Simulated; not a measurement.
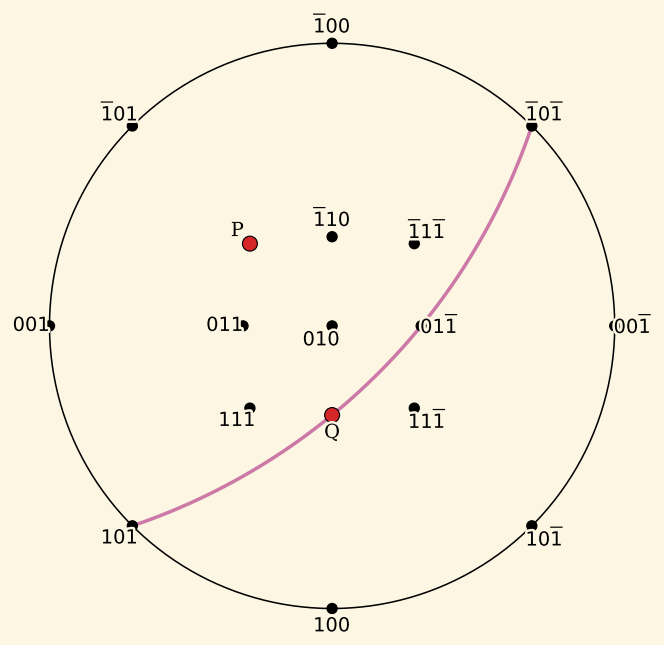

For Ba, the input geometry of an electronic-structure calculation (not necessarily at equilibrium): stereographic projection of plane normals (upper hemisphere) centred on (0 1 0). The drawing is computed from the coordinates (standard cell, symmetry found to 0.002 Å).

a = 7.184 Å, b = 5.034 Å, c = 7.190 Å, α = 90.00°, β = 90.00°, γ = 90.00°.

> Index the poles marked P, Q.

P is (−1 1 1), 44.7° from the centre; Q is (1 1 0), 35.0° from the centre.

> Which zone does the coloured great circle trace?

The zone [1 −1 −1]: its poles satisfy h − k − l = 0.

> What is the angle between the normals of (1 0 1) and (1 0 −1), and what are their d_hkl = 1/|g|?

89.9°; d = 5.082 Å and 5.082 Å.

The PBE single point behind this (16 atoms in its input) took 8.3 s (wall time) on 4 threads of Intel Xeon 6975P-C (Granite Rapids), with a peak memory of 2 GiB. The host was shared, and the program was a development build.
